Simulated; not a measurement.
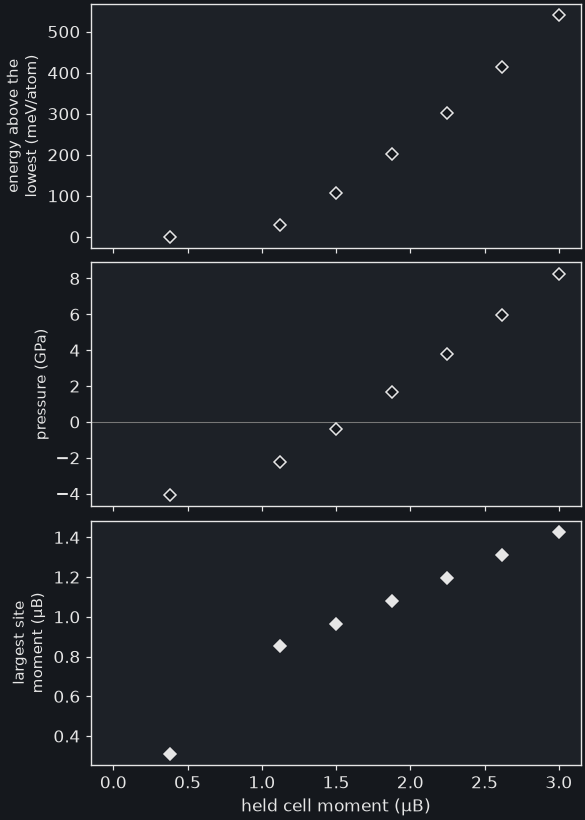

Plotted: energy above the lowest, pressure and largest site moment against held cell moment for BaVO₃, space group Pm-3m (No. 221).

Cell as given: a = 3.982 Å, b = 3.982 Å, c = 3.982 Å, α = 90.00°, β = 90.00°, γ = 90.00°; 5 atoms.

How it was computed, with an electronic-structure code: fixed-spin-moment curve at fixed atoms: the total collinear moment of the cell is held, energies count from the lowest point of the curve, pressure is positive in compression; plane-wave DFT of a periodic cell. Level: PBE, collinear spin.

cell charge 0 e; exact exchange fraction 0; potentials PAW default; wave cutoff 420 eV; k mesh 10x10x10; k shift none; occupation rule Gaussian; occupation width 0.1 eV.

The points at held cell moment 0.00 μB and 0.75 μB are left out of the plot. What values does the calculation give there?

```tsv
held cell moment (μB)	energy above the lowest (meV/atom)	pressure (GPa)	largest site moment (μB)
0.00	2	-4.2	0.000
0.75	4	-3.4	0.614
```

Caveats: one run started without moments.

Time and hardware: 9 timed runs behind this (PBE single point; inputs of 5 atoms) took 17 to 32 s of wall time each (median 26 s), on one thread of Arm Neoverse N1. The hosts were shared with other jobs. The program was a development build.
